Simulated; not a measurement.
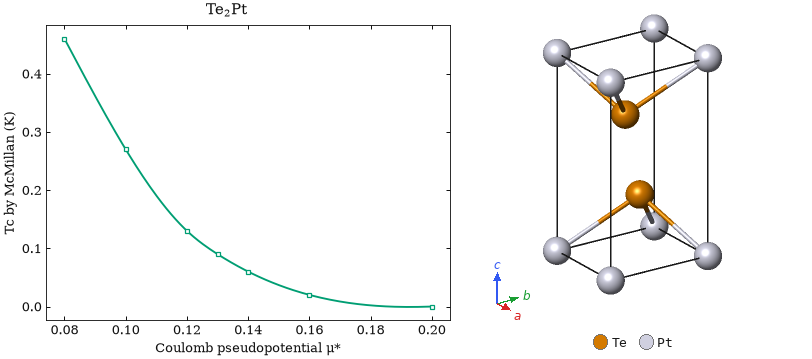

The picture above shows the Tc by McMillan against Coulomb pseudopotential μ* for Te₂Pt, space group P-3m1 (No. 164). The cell is drawn beside the plot.

Cell as given: a = 4.088 Å, b = 4.088 Å, c = 5.403 Å, α = 90.00°, β = 90.00°, γ = 120.00°; 3 atoms.

Method: plane-wave density functional theory, PAW datasets, Methfessel-Paxton smearing 0.2 eV: electron-phonon coupling from a displaced supercell and closed forms of the transition temperature against the Coulomb pseudopotential; spin fluctuations left out. Level: PBE, no spin polarisation.

PAW set soft_2; wave cutoff 420 eV; k mesh 10×10×6; supercell (2, 2, 2); fine mesh 20×20×12.

How does the Tc by McMillan vary with Coulomb pseudopotential μ*?

Answer. It falls from 0.46 K at Coulomb pseudopotential μ* 0.08 to 0.00 K at 0.20.

What does the calculation give for the electron-phonon coupling λ?

Answer. 0.359.

Caveats: no spin-orbit coupling, which matters for these elements; not converged in the fine mesh; small supercell, couplings not converged in it.

The computed values:

```csv
Coulomb pseudopotential μ*,Tc by McMillan (K)
0.08,0.46
0.10,0.27
0.12,0.13
0.13,0.09
0.14,0.06
0.16,0.02
0.20,0.00
```

Timing: the PBE phonon run behind this took 3.2 min on 8 threads of Intel Xeon Platinum 8488C (Sapphire Rapids), with a peak memory of 6.9 GiB. Command: `dft run input.yaml --threads 8 --pin off --max-ram 15360MiB --backend cpu --events-out ev --progress --plain --runs-dir out`. The host was shared, so the time is rough. The program was a development build.
